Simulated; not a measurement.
# Geometry relaxation of Ti4Al2CN (part 1 of 3)

Ti4Al2CN (slab, 8 atoms in the cell), computed with DFT PBEsol, scalar-relativistic, plane waves, PAW, no spin polarisation.

The structure derives from a Materials Project entry. The input holds or restrains some coordinates. It belongs to a series of runs on one base structure; here: N put at a top Al site. Figures and captions count atoms from 1; the log counts them from 0 in places.

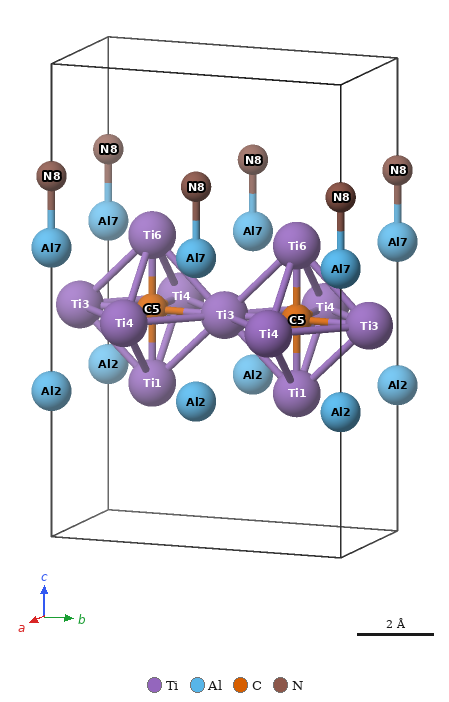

Fig. 1: The structure as given in the input (ball-and-stick view of the 1 × 2 repeat of the cell, with the vacuum cut short, seen slightly off an axis; atoms are numbered from 1 in the order of the input).

## The input
```yaml
crystal:
  lattice:
    - [4.1408350556, 0.0, 0.0]
    - [0.0, 4.1408350556, 0.0]
    - [0.0, 0.0, 23.1408350556]
  atoms:
    - { symbol: Ti, position: [0.5, 0.5, 0.3673160446] }
    - { symbol: Al, position: [0.0, 0.0, 0.3673160446] }
    - { symbol: Ti, position: [0.5, 0.0, 0.452916529] }
    - { symbol: Ti, position: [0.0, 0.5, 0.452916529] }
    - { symbol: C, position: [0.5, 0.5, 0.4539212231] }
    - { symbol: Ti, position: [0.5, 0.5, 0.5405593374] }
    - { symbol: Al, position: [0.0, 0.0, 0.535432162] }
    - { symbol: "N", position: [0.0, 0.0, 0.6192081846] }
basis:
  ecutwfc: 420
kpoints:
  mp_grid: { grid: [7, 7, 1] }
hamiltonian:
  xc: pbesol
scf:
  occupations: { method: gaussian, width: 0.1 }
output:
  forces: true
  eigenvalues: true
  write_density: true
  write_potential: true
  elf: true
  volumetric_format: npy
relax:
  adjacent_minimum: "off"
  f_tol: 0.03
  max_steps: 70
  constraints: [{ sites: [0, 1] }]
efield:
  axis: 3
  dipole_correction: true
  ramp_width: 0.04
```

Run on 1 thread of Arm Neoverse V1, 24 GiB of memory available, shared host.

Run as:
```bash
dft run input.yaml --threads 1 --pin off --max-ram 2560MiB --backend cpu --events-out ev --progress --plain --runs-dir out
```

## Output
```
Engine: dft, aarch64-unknown-linux-gnu
Pseudopotentials: kind: paw
Pseudopotential: Ti, paw, valence charge 12, recommended cutoff 420 eV (normal), Ti.paw
Pseudopotential: Al, paw, valence charge 3, recommended cutoff 420 eV (normal), Al.paw
Pseudopotential: C, paw, valence charge 4, recommended cutoff 420 eV (normal), C.paw
Pseudopotential: N, paw, valence charge 5, recommended cutoff 420 eV (normal), N.paw
Functional definition: PBEsol
  exchange = pbesol_x
  correlation = pbesol_c
Crystal: 8 atoms, lattice volume = 396.785 Å³
Basis set: ecut = 420 eV, 7733 PW (Γ), exchange–correlation on 60×60×320 points (8 copies of the dense FFT grid, shifted against one another)
Bands: 40, of which v1, the nominal top of the filled ones, is band 32 counted from 1 (31 counted from 0)
Symmetry: 8 space group operations
Space group: P4mm (ITA 99), of the structure as read, at distance tolerance 7.3e-5 Å
k-points: 10 of 49
Non-local potential: Ti, projectors of the file, l = 0: 3, l = 1: 2, l = 2: 3, l = 3: 1
Non-local potential: Al, projectors of the file, l = 0: 2, l = 1: 2, l = 2: 1
Non-local potential: C, projectors of the file, l = 0: 2, l = 1: 2, l = 2: 1
Non-local potential: N, projectors of the file, l = 0: 2, l = 1: 2, l = 2: 1
PAW form: soft (Blöchl's): semilocal exchange-correlation on the pseudo side does not see the compensation charge
PAW frozen core: Ti, regenerated for the run's functional, and the local potential with it (the file was generated under x = pbe(κ = 0.804, μ = 0.2195149727645171), c = pbe(β = 0.06672455060314922))
PAW frozen core: Al, regenerated for the run's functional, and the local potential with it (the file was generated under x = pbe(κ = 0.804, μ = 0.2195149727645171), c = pbe(β = 0.06672455060314922))
PAW frozen core: C, regenerated for the run's functional, and the local potential with it (the file was generated under x = pbe(κ = 0.804, μ = 0.2195149727645171), c = pbe(β = 0.06672455060314922))
PAW frozen core: N, regenerated for the run's functional, and the local potential with it (the file was generated under x = pbe(κ = 0.804, μ = 0.2195149727645171), c = pbe(β = 0.06672455060314922))
PAW one-centre angular grid: Ti, 590 points (default); XC on 64 Gauss nodes
PAW one-centre angular grid: Al, 110 points (default); XC on 64 Gauss nodes
PAW one-centre angular grid: C, 110 points (default); XC on 64 Gauss nodes
PAW one-centre angular grid: N, 110 points (default); XC on 64 Gauss nodes
Initial density: superposition of atomic densities (neutral atoms: chi_scale 0, normalization atom), corrected by the library's trained network
Initial wavefunctions: pseudopotential atomic-orbital guess
Functional: x = pbesol(κ = 0.804, μ = 0.12345679012345678), c = pbesol(β = 0.046)
SCF iter   1: F=—  HF=-11567.145327 eV  |F-HF|=—  |Δ(HF+E_count)|=         —  Δρ=1.97e-2  dr2=6.98e0  ethr=1.77e-3  p=-0.358 e·Å  D=-1.63e-1 V/Å  ΔV_dip=3.78 eV  dr2_dipole=2.01e0  V_vac-E_F(+/−)=7.47/3.69 eV  ⟨swp⟩=8.6  Hψ=1921  notcnv=0
efield: sawtooth ramp at fractional position 0.9733 (placed from the atoms, in the widest stretch of the axis that holds none; the zero of the levels goes with the place), width 0.0400; the density the first Hamiltonian is built on has a dipole p = -0.358 e·Å; the dipole correction subtracts the counter field D = -1.63e-1 V/Å, which shifts the + side's vacuum level by +3.78 eV against the − side's; the planar-averaged density in the ramp window peaks in size at 1.6e-5 e/Å³
preconditioner: auto → LDOS  [metal: Δε(μ)=0.008 eV  Ē_g=4.448 eV  σ=0.100 eV  W_gap=0.05  n_scr=50 (ndim 8)  ℏωp=10.4 eV  f_vac=0.619  D(μ)=12.37/eV (n_scr^D=96)  β→1.0]
SCF iter   2: F=—  HF=-11566.983127 eV  |F-HF|=—  |Δ(HF+E_count)|=   1.62e-1  Δρ=8.98e-3  dr2=1.16e0  ethr=1.77e-3  p=-0.344 e·Å  D=-1.57e-1 V/Å  ΔV_dip=3.63 eV  dr2_dipole=1.97e-1  V_vac-E_F(+/−)=7.42/3.79 eV  ⟨swp⟩=2.0  Hψ=531  notcnv=0  defer=17
SCF iter   3: F=—  HF=-11566.980460 eV  |F-HF|=—  |Δ(HF+E_count)|=   2.67e-3  Δρ=3.35e-3  dr2=8.14e-2  ethr=1.77e-3  p=-0.346 e·Å  D=-1.58e-1 V/Å  ΔV_dip=3.65 eV  dr2_dipole=1.28e-3  V_vac-E_F(+/−)=7.45/3.81 eV  ⟨swp⟩=2.0  Hψ=440  notcnv=0  defer=17
SCF iter   4: F=—  HF=-11566.978959 eV  |F-HF|=—  |Δ(HF+E_count)|=   1.50e-3  Δρ=9.68e-4  dr2=1.04e-2  ethr=1.29e-4  p=-0.346 e·Å  D=-1.58e-1 V/Å  ΔV_dip=3.65 eV  dr2_dipole=5.18e-5  V_vac-E_F(+/−)=7.47/3.82 eV  ⟨swp⟩=2.0  Hψ=601  notcnv=0  defer=17
SCF iter   5: F=—  HF=-11566.980258 eV  |F-HF|=—  |Δ(HF+E_count)|=   1.30e-3  Δρ=5.50e-4  dr2=2.57e-3  ethr=1.65e-5  p=-0.347 e·Å  D=-1.58e-1 V/Å  ΔV_dip=3.66 eV  dr2_dipole=1.26e-4  V_vac-E_F(+/−)=7.47/3.81 eV  ⟨swp⟩=2.1  Hψ=517  notcnv=0  defer=17
SCF iter   6: F=—  HF=-11566.980175 eV  |F-HF|=—  |Δ(HF+E_count)|=   8.32e-5  Δρ=1.13e-4  dr2=1.04e-4  ethr=4.08e-6  p=-0.348 e·Å  D=-1.59e-1 V/Å  ΔV_dip=3.67 eV  dr2_dipole=2.81e-6  V_vac-E_F(+/−)=7.48/3.81 eV  ⟨swp⟩=2.0  Hψ=505  notcnv=0  defer=17
SCF iter   7: F=-11566.980178 eV  HF=-11566.980180 eV  |F-HF|=2.81e-6  |Δ(HF+E_count)|=   5.62e-6  Δρ=3.44e-5  dr2=8.37e-6  ethr=3.57e-8  p=-0.348 e·Å  D=-1.59e-1 V/Å  ΔV_dip=3.67 eV  dr2_dipole=2.25e-6  V_vac-E_F(+/−)=7.48/3.81 eV  ⟨swp⟩=22.5  Hψ=4238  notcnv=0
SCF 1 converged in 7 iterations: F = -11566.980178 eV  dr2 = 8.37e-6
  greatest PAW one-centre occupation: 0.999 electrons in one spin orbital (limit 2), on the Ti atom at site 3 (counted from 0), in its partial waves of l = 0
relax step   1: F+E_penalty+E_count = -11566.98017754 eV  Δ(F+E_penalty+E_count) = +0.000e0 eV  max|allowed force component| = 2.534e0 eV/Å  Δτ_max = 0.0000 Å  (7 SCF iters, dr2 threshold 2.25e-5 eV, accepted)
Initial density: handed on by an earlier stage of this run
Initial wavefunctions: those handed on with the density
SCF iter   1: F=—  HF=-11567.439284 eV  |F-HF|=—  |Δ(HF+E_count)|=         —  Δρ=1.67e-2  dr2=2.30e0  ethr=3.10e-3  p=-0.348 e·Å  D=-1.59e-1 V/Å  ΔV_dip=3.67 eV  dr2_dipole=3.42e-1  V_vac-E_F(+/−)=7.51/3.84 eV  ⟨swp⟩=3.8  Hψ=928  notcnv=0  defer=14
efield: sawtooth ramp at fractional position 0.9733 (handed on by an earlier solve), width 0.0400; the density the first Hamiltonian is built on has a dipole p = -0.348 e·Å; the dipole correction subtracts the counter field D = -1.59e-1 V/Å, which shifts the + side's vacuum level by +3.67 eV against the − side's; the planar-averaged density in the ramp window peaks in size at 2.1e-6 e/Å³
preconditioner: auto → LDOS  [metal: Δε(μ)=0.035 eV  Ē_g=4.497 eV  σ=0.100 eV  W_gap=0.19  n_scr=50 (ndim 8)  ℏωp=10.4 eV  f_vac=0.617  D(μ)=12.08/eV (n_scr^D=96)  β→1.0]
SCF iter   2: F=—  HF=-11567.302476 eV  |F-HF|=—  |Δ(HF+E_count)|=   1.37e-1  Δρ=5.21e-3  dr2=1.28e-1  ethr=3.10e-3  p=-0.338 e·Å  D=-1.54e-1 V/Å  ΔV_dip=3.57 eV  dr2_dipole=1.09e-2  V_vac-E_F(+/−)=7.37/3.80 eV  ⟨swp⟩=2.1  Hψ=531  notcnv=0  defer=17
SCF iter   3: F=—  HF=-11567.312615 eV  |F-HF|=—  |Δ(HF+E_count)|=   1.01e-2  Δρ=3.47e-3  dr2=8.71e-2  ethr=2.04e-4  p=-0.332 e·Å  D=-1.51e-1 V/Å  ΔV_dip=3.50 eV  dr2_dipole=1.65e-3  V_vac-E_F(+/−)=7.31/3.80 eV  ⟨swp⟩=2.3  Hψ=610  notcnv=0  defer=17
SCF iter   4: F=—  HF=-11567.306625 eV  |F-HF|=—  |Δ(HF+E_count)|=   5.99e-3  Δρ=1.11e-3  dr2=9.99e-3  ethr=1.38e-4  p=-0.327 e·Å  D=-1.49e-1 V/Å  ΔV_dip=3.46 eV  dr2_dipole=9.07e-5  V_vac-E_F(+/−)=7.26/3.81 eV  ⟨swp⟩=2.0  Hψ=503  notcnv=0  defer=17
SCF iter   5: F=—  HF=-11567.307508 eV  |F-HF|=—  |Δ(HF+E_count)|=   8.83e-4  Δρ=3.70e-4  dr2=7.81e-4  ethr=1.59e-5  p=-0.322 e·Å  D=-1.47e-1 V/Å  ΔV_dip=3.40 eV  dr2_dipole=5.58e-7  V_vac-E_F(+/−)=7.22/3.81 eV  ⟨swp⟩=2.0  Hψ=523  notcnv=0  defer=17
SCF iter   6: F=—  HF=-11567.307513 eV  |F-HF|=—  |Δ(HF+E_count)|=   4.91e-6  Δρ=1.56e-4  dr2=1.44e-4  ethr=1.24e-6  p=-0.322 e·Å  D=-1.47e-1 V/Å  ΔV_dip=3.39 eV  dr2_dipole=2.87e-7  V_vac-E_F(+/−)=7.21/3.81 eV  ⟨swp⟩=2.3  Hψ=583  notcnv=0  defer=17
SCF iter   7: F=-11567.307526 eV  HF=-11567.307538 eV  |F-HF|=1.25e-5  |Δ(HF+E_count)|=   2.53e-5  Δρ=5.66e-5  dr2=2.75e-5  ethr=1.59e-7  p=-0.321 e·Å  D=-1.46e-1 V/Å  ΔV_dip=3.39 eV  dr2_dipole=9.06e-7  V_vac-E_F(+/−)=7.21/3.82 eV  ⟨swp⟩=23.7  Hψ=4430  notcnv=0
SCF 2 converged in 7 iterations: F = -11567.307526 eV  dr2 = 2.75e-5
relax step   2: F+E_penalty+E_count = -11567.30752601 eV  Δ(F+E_penalty+E_count) = -3.273e-1 eV  max|allowed force component| = 1.588e0 eV/Å  Δτ_max = 0.1947 Å  (7 SCF iters, dr2 threshold 1.00e-4 eV, accepted)
SCF iter   1: F=—  HF=-11567.563143 eV  |F-HF|=—  |Δ(HF+E_count)|=         —  Δρ=1.71e-2  dr2=2.71e0  ethr=3.10e-3  p=-0.321 e·Å  D=-1.46e-1 V/Å  ΔV_dip=3.39 eV  dr2_dipole=3.84e-1  V_vac-E_F(+/−)=7.23/3.84 eV  ⟨swp⟩=3.0  Hψ=863  notcnv=0  defer=17
efield: sawtooth ramp at fractional position 0.9733 (handed on by an earlier solve), width 0.0400; the density the first Hamiltonian is built on has a dipole p = -0.321 e·Å; the dipole correction subtracts the counter field D = -1.46e-1 V/Å, which shifts the + side's vacuum level by +3.39 eV against the − side's; the planar-averaged density in the ramp window peaks in size at 1.5e-6 e/Å³
preconditioner: auto → LDOS  [metal: Δε(μ)=0.036 eV  Ē_g=4.534 eV  σ=0.100 eV  W_gap=0.20  n_scr=50 (ndim 8)  ℏωp=10.4 eV  f_vac=0.620  D(μ)=13.65/eV (n_scr^D=114)  β→1.0]
SCF iter   2: F=—  HF=-11567.405552 eV  |F-HF|=—  |Δ(HF+E_count)|=   1.58e-1  Δρ=6.42e-3  dr2=2.05e-1  ethr=3.10e-3  p=-0.306 e·Å  D=-1.39e-1 V/Å  ΔV_dip=3.23 eV  dr2_dipole=1.08e-2  V_vac-E_F(+/−)=7.02/3.79 eV  ⟨swp⟩=2.0  Hψ=518  notcnv=0  defer=14
SCF iter   3: F=—  HF=-11567.410439 eV  |F-HF|=—  |Δ(HF+E_count)|=   4.89e-3  Δρ=4.59e-3  dr2=1.94e-1  ethr=3.26e-4  p=-0.299 e·Å  D=-1.36e-1 V/Å  ΔV_dip=3.16 eV  dr2_dipole=1.31e-2  V_vac-E_F(+/−)=6.96/3.80 eV  ⟨swp⟩=2.0  Hψ=605  notcnv=0  defer=14
SCF iter   4: F=—  HF=-11567.401218 eV  |F-HF|=—  |Δ(HF+E_count)|=   9.22e-3  Δρ=1.52e-3  dr2=1.88e-2  ethr=3.09e-4  p=-0.292 e·Å  D=-1.33e-1 V/Å  ΔV_dip=3.08 eV  dr2_dipole=1.05e-4  V_vac-E_F(+/−)=6.88/3.80 eV  ⟨swp⟩=1.2  Hψ=403  notcnv=0  defer=14
SCF iter   5: F=—  HF=-11567.401674 eV  |F-HF|=—  |Δ(HF+E_count)|=   4.57e-4  Δρ=4.67e-4  dr2=1.44e-3  ethr=2.99e-5  p=-0.288 e·Å  D=-1.31e-1 V/Å  ΔV_dip=3.04 eV  dr2_dipole=2.09e-5  V_vac-E_F(+/−)=6.85/3.81 eV  ⟨swp⟩=2.0  Hψ=525  notcnv=0  defer=14
SCF iter   6: F=—  HF=-11567.401834 eV  |F-HF|=—  |Δ(HF+E_count)|=   1.60e-4  Δρ=2.31e-4  dr2=3.30e-4  ethr=2.29e-6  p=-0.288 e·Å  D=-1.31e-1 V/Å  ΔV_dip=3.03 eV  dr2_dipole=2.29e-6  V_vac-E_F(+/−)=6.85/3.82 eV  ⟨swp⟩=2.1  Hψ=553  notcnv=0  defer=14
SCF iter   7: F=—  HF=-11567.401894 eV  |F-HF|=—  |Δ(HF+E_count)|=   5.95e-5  Δρ=1.08e-4  dr2=7.55e-5  ethr=1.59e-7  p=-0.288 e·Å  D=-1.31e-1 V/Å  ΔV_dip=3.04 eV  dr2_dipole=6.78e-6  V_vac-E_F(+/−)=6.86/3.82 eV  ⟨swp⟩=23.4  Hψ=4652  notcnv=0
SCF iter   8: F=-11567.401888 eV  HF=-11567.401895 eV  |F-HF|=6.64e-6  |Δ(HF+E_count)|=   1.05e-6  Δρ=3.11e-5  dr2=8.32e-6  ethr=1.20e-7  p=-0.288 e·Å  D=-1.31e-1 V/Å  ΔV_dip=3.04 eV  dr2_dipole=2.06e-6  V_vac-E_F(+/−)=6.86/3.82 eV  ⟨swp⟩=17.8  Hψ=4361  notcnv=0
SCF 3 converged in 8 iterations: F = -11567.401888 eV  dr2 = 8.32e-6
relax step   3: F+E_penalty+E_count = -11567.40188838 eV  Δ(F+E_penalty+E_count) = -9.436e-2 eV  max|allowed force component| = 1.024e0 eV/Å  Δτ_max = 0.1553 Å  (8 SCF iters, dr2 threshold 1.00e-4 eV, accepted)
```

The PBEsol relaxation behind this (8 atoms in its input) took 2.7 min of wall time on one thread of Arm Neoverse V1. The machine was shared with other jobs. The program was a development build.
